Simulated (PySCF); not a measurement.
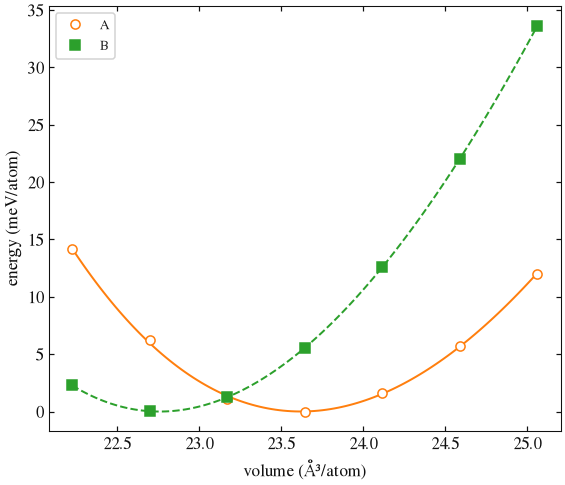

The figure compares two calculations of the energy against volume, each curve from its own zero. The first is for AgBr, space group Fm-3m (No. 225).

The cell holds 2 atoms.

How it was computed, with PySCF 2.14.0: periodic DFT in Gaussian orbitals, no spin polarisation; energies at scaled volumes of the given cell, shape and fractions fixed, counted from the fit's minimum, third-order Birch-Murnaghan fit. Level: PBEsol.

- k mesh: 4×4×4
- occupations: Fermi–Dirac
- smearing width: 0.05 eV
- potentials: DZVP MOLOPT SR/GTH PBE
- density cutoff: 77 Ha
- program settings: basis Ag DZVP-MOLOPT-SR-GTH-q11, basis Br DZVP-MOLOPT-SR-GTH-q7

In the second, the level changes from PBEsol to LDA.

Question: Which of A and B is the second calculation, and what did the change do?

Answer: B. The equilibrium volume falls from 23.62 to 22.76 Å³/atom (−3.6 %) and the bulk modulus rises from 49.2 to 55.7 GPa (+13 %).

For both, limits of the calculation: coarse k mesh.

V0 and the bulk modulus come from third-order Birch–Murnaghan fits.

Cost: of two timed runs behind this (inputs of 2 atoms), the shorter took 15 min of wall time and the longer 16 min, on 4 threads of Intel Xeon Platinum 8259CL (Skylake/Cascade Lake). The hosts were shared with other jobs.
